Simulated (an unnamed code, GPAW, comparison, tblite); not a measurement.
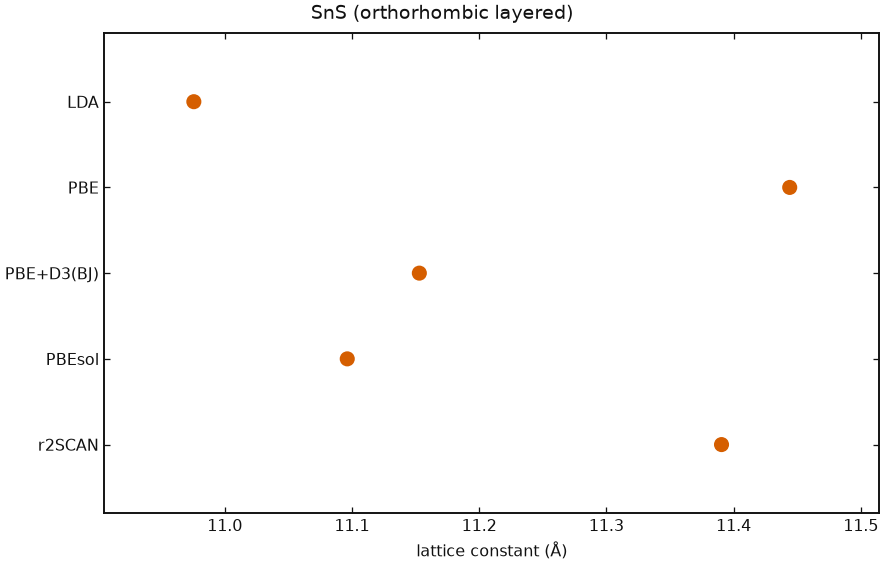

The plot gives the lattice constant a (Pnma, standard setting) of SnS (orthorhombic layered), space group Pnma (No. 62) by several levels of theory; the measured value is left out.

How it was computed, with the unnamed code: density functional and related methods for the ideal system with static nuclei, beside a published experiment.

The measurement: powder XRD, Rietveld refinement; nano/micro-plates from aqueous precipitation.

Settings: LDA: 420 eV, k mesh 4×8×6, own relaxed cell; PBE: 420 eV, k mesh 4×8×6, own relaxed cell; PBE+D3(BJ): 420 eV, k mesh 4×8×6, own relaxed cell; PBEsol: 420 eV, k mesh 4×8×6, own relaxed cell; r2SCAN: 500 eV, k mesh 2×6×6, own relaxed cell.

### Where does the measured value lie?

The measured value is 11.2052 ± 0.0004 Å. Nearest: PBE+D3(BJ). From nearest to farthest: PBE+D3(BJ) 11.15 (−0.5 %); PBEsol 11.10 (−1.0 %); r2SCAN 11.39 (+1.7 %); LDA 10.98 (−2.0 %); PBE 11.44 (+2.1 %) (values in Å). The measurement lies within the span of the levels: LDA falls short and PBE overshoots, the usual pattern of over- and underbinding.

Note: about the measurement and the calculation: same quantity in the same Pnma setting; measured cell presumably at room temperature, computed static.

Notes kept with the whole set of runs made for this paper; some concern runs or levels that aren't shown here:
- values of PBEsol for dielectric response are left out as unreliable at these settings
- Levels with a program named in square brackets are cheap methods (force fields, semi-empirical and tight-binding models, small bases), run as shipped; force fields were fitted by their makers to measured properties of such substances, so their agreement is no prediction.
- The r2SCAN run 'dielectric' ended as timeout.
- The G0W0 gaps come from finite sums over empty bands, soft PAW datasets and a coarse mesh; such runs are often more than 5 % from the converged G0W0 value.
- Functionals with unscreened exact exchange ran on a coarse mesh, on which their gaps converge slowly.
- Levels not marked +SOC leave out spin-orbit coupling, which matters for the bands of elements this heavy.
- Finished on this crystal but giving none of the quantities compared: G0W0 on PBE, PBEsol+SOC.
- A G0W0 on PBE run 'gw' ended as timeout; a repeat with other settings finished and is the one used.
- A PBE+SOC run 'band edges over the zone' ended as timeout; a repeat with other settings finished and is the one used.

Timing: PBE band structure in the unnamed code, 4.5 s on 8 threads; r2SCAN single point in the unnamed code, 4.8 s on 8 threads; r2SCAN relaxation in the unnamed code, 26 s on 8 threads; PBE cell relaxation in the unnamed code, 50 s on 4 threads; LDA cell relaxation in the unnamed code, 55 s on 4 threads; PBE+D3(BJ) cell relaxation in the unnamed code, 65 s on 4 threads. This isn't a like-for-like benchmark. The hosts were shared, so the times are rough. The unnamed code was a development build.
